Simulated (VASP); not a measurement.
## Ni: 7 runs along one coordinate

System: Ni (Im-3m, 1 atom in the cell).
Method: Kohn-Sham DFT of a periodic cell, PBE, VASP PAW PBE potentials, recommended, spin-polarised (VASP 6.6.1).

The 7 runs differ only in the geometry, by an even scaling of the cell at fixed fractional positions. The structure derives from a Materials Project entry.

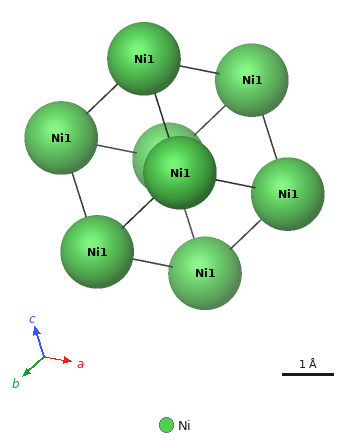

Figure 1. The structure of run 4 (spheres-only view of the cell of the calculation, seen at an oblique angle; atoms are numbered from 1 in the order of the input).

**INCAR of run 4**
```
SYSTEM = Ni
  PREC = Accurate
  ENCUT = 520
  EDIFF = 1E-7
  ISMEAR = -1
  SIGMA = 0.05
  LREAL = .FALSE.
  LASPH = .TRUE.
  NELM = 100
  ALGO = Normal
  ISIF = 2
  LWAVE = .FALSE.
  LCHARG = .TRUE.
  ISPIN = 2
  MAGMOM = 1
  LORBIT = 11
  LMAXMIX = 4
  GGA = PE
  LELF = .TRUE.
  LVHAR = .TRUE.
  NBANDS = 15
```

**KPOINTS of run 4**
```
Automatic mesh
0
G
  13 13 13
  0 0 0
```

**POSCAR of run 4**
```
Ni
1.0
   -1.3837154700      1.3837154700      1.3837154700
    1.3837154700     -1.3837154700      1.3837154700
    1.3837154700      1.3837154700     -1.3837154700
Ni
1
Direct
    0.0000000000      0.0000000000      0.0000000000
```

Command:
```bash
cat potpaw_PBE.64/Ni/POTCAR > POTCAR
mpirun -np 1 vasp_std > vasp.out
```

Lattice vectors (Å) and fractional positions of run 4:
```
  -1.383715    1.383715    1.383715
   1.383715   -1.383715    1.383715
   1.383715    1.383715   -1.383715
Ni  0.000000  0.000000  0.000000
```

Run 3 has the same physical settings and fractional positions; its lattice vectors (Å) are:
```
  -1.374429    1.374429    1.374429
   1.374429   -1.374429    1.374429
   1.374429    1.374429   -1.374429
```

**Results, with one run withheld**

| run | volume per atom (Å³) | free energy per atom, from the lowest run given (meV) | pressure (GPa) |
| --- | --- | --- | --- |
| 1 | 9.962 | 69.27 | 23.41 |
| 2 | 10.174 | 42.17 | 17.66 |
| 3 | 10.385 | ? | ? |
| 4 | 10.597 | 9.18 | 7.64 |
| 5 | 10.809 | 1.94 | 3.40 |
| 6 | 11.021 | 0.00 | −0.40 |
| 7 | 11.233 | 2.81 | −3.79 |

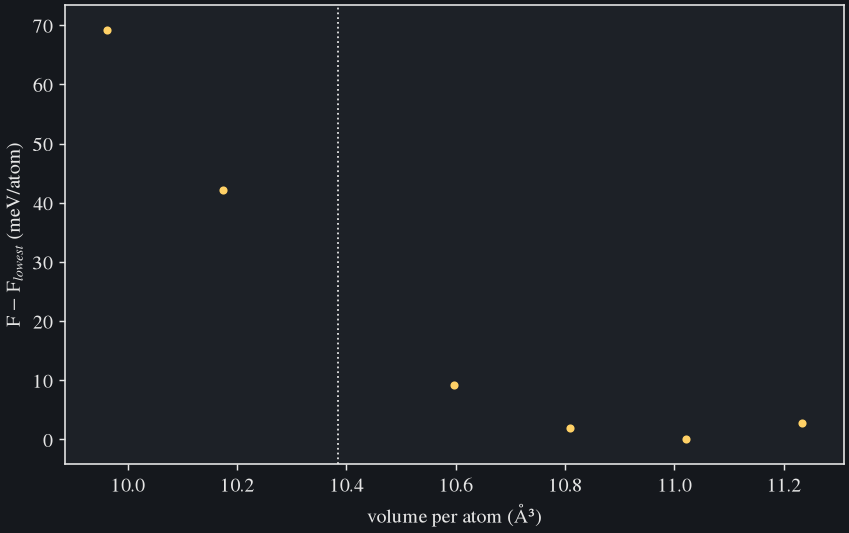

Figure 2. Free energy per atom of the runs given; the dotted line marks run 3.

Estimate the energy of run 3 from the others.

A cubic polynomial in V^(−2/3) (the Birch–Murnaghan form), fitted to the 6 runs given, misses them by at most 0.04 meV per atom. With x = V^(−2/3) − 0.20702 Å⁻², it reads F = 8.3073 + 3484.9 x + 3.6528e+05 x² + 4.34e+05 x³ (meV per atom). At run 3 it gives 22.43 meV per atom, and the run itself gives 22.37. The slope of the fit gives a pressure −dF/dV of 12.40 GPa there, and the run prints 12.38 GPa. The fit has its minimum at 10.998 Å³ per atom, where V d²F/dV² gives 190 GPa: the bulk modulus at this level, since symmetry fixes the shape and the positions.

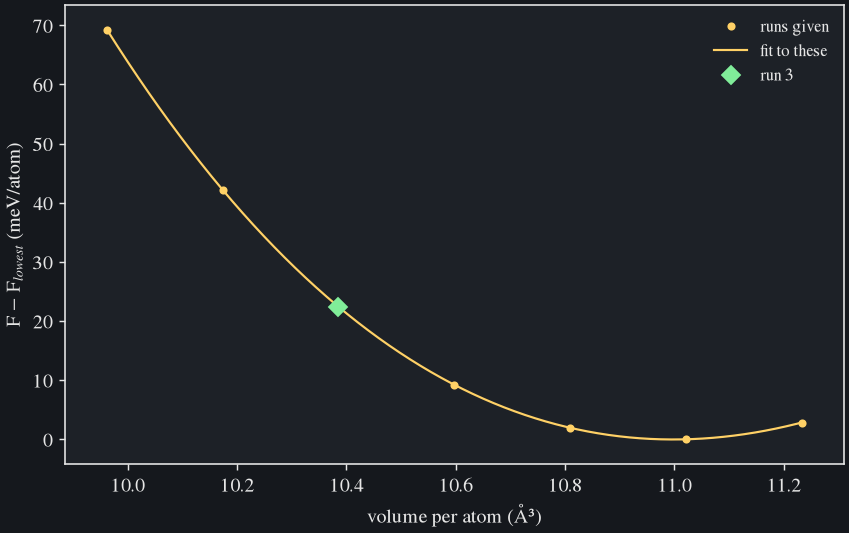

Figure 3. The fit and the withheld run.

**OSZICAR and lines of OUTCAR (run 3)**
```
N       E                     dE             d eps       ncg     rms          rms(c)
DAV:   1     0.333335828095E+02    0.33334E+02   -0.41318E+03  5383   0.865E+02
DAV:   2    -0.495385350330E+01   -0.38287E+02   -0.35583E+02  5754   0.164E+02
DAV:   3    -0.630205930120E+01   -0.13482E+01   -0.13340E+01  6363   0.302E+01
DAV:   4    -0.630946945195E+01   -0.74102E-02   -0.74090E-02  6001   0.213E+00
DAV:   5    -0.630954247607E+01   -0.73024E-04   -0.73022E-04  6412   0.190E-01    0.102E+01
DAV:   6    -0.561900457322E+01    0.69054E+00   -0.11079E+01  7147   0.371E+01    0.524E+00
DAV:   7    -0.537931238211E+01    0.23969E+00   -0.17492E+00  6699   0.134E+01    0.214E+00
DAV:   8    -0.536186110761E+01    0.17451E-01   -0.28942E-02  7090   0.124E+00    0.944E-01
DAV:   9    -0.536004689290E+01    0.18142E-02   -0.10346E-03  8221   0.187E-01    0.236E-01
DAV:  10    -0.535973210805E+01    0.31478E-03   -0.21320E-04  7884   0.824E-02    0.313E-02
DAV:  11    -0.535973469618E+01   -0.25881E-05   -0.85562E-06  6428   0.225E-02    0.159E-02
DAV:  12    -0.535973568706E+01   -0.99088E-06   -0.16284E-06  6774   0.965E-03    0.412E-03
DAV:  13    -0.535973544665E+01    0.24042E-06   -0.47919E-08  5306   0.224E-03    0.791E-04
DAV:  14    -0.535973543319E+01    0.13455E-07   -0.52274E-09  3563   0.664E-04
   1 F= -.53597354E+01 E0= -.53525225E+01  d E =-.144259E-01  mag=     0.5637
[... from OUTCAR:]
  free energy    TOTEN  =        -5.35973543 eV
  energy without entropy =       -5.34530954  energy(sigma->0) =       -5.35252249
 E-fermi :   9.8952     XC(G=0): -13.5276     alpha+bet :-17.2466
  free  energy   TOTEN  =        -5.3597354332 eV
  energy  without entropy=       -5.3453095416  energy(sigma->0) =       -5.35252249
```

Wall time of the runs: PBE single point, 20 s; PBE equation of state (6 runs), 28 to 47 s each. They ran on one MPI rank of Intel Xeon Platinum 8375C (Ice Lake). The times give a sense of scale, and aren't a controlled comparison. The hosts were shared, so the times are rough.
